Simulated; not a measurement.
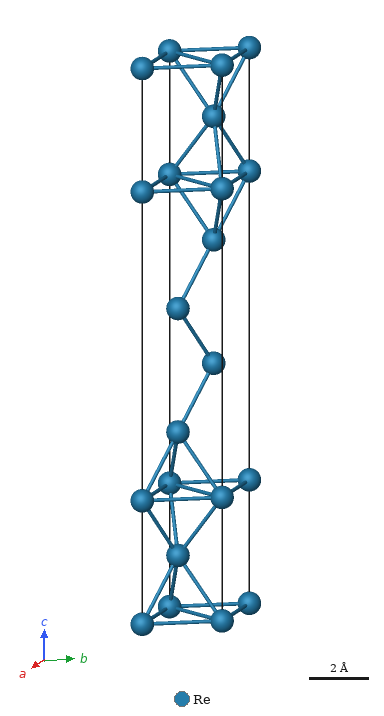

The figure gives a ball-and-stick picture of the atoms, viewed slightly off an axis. The edges of the conventional unit cell are marked. Cell: a = 2.768 Å, b = 2.768 Å, c = 19.493 Å, α = 90.00°, β = 90.00°, γ = 120.00°.

Describe the arrangement of the atoms.

The element is rhenium. The structure has R-3m (No. 166) symmetry and a rhombohedral (trigonal R) lattice. In terms of structure types, this is α-samarium (9R) type. The cell holds nine atoms. The Re atoms are each bonded to twelve Re at about 2.7 to 2.8 Å. The bonds build a three-dimensional framework.

Starting structure: a structure listed in the Materials Project. The cell was then strained or its atoms displaced on purpose. A calculation with the program used it as input.

At this level of theory the cell isn't at rest (compressed, at 16 GPa), so its distances can differ from those at equilibrium, the more so the softer the solid.

The run behind this (3 atoms in its input) took 10 min of wall time on one thread of Arm Neoverse V2, with a peak memory of 2.7 GiB. The host was shared, and the program was a development build.
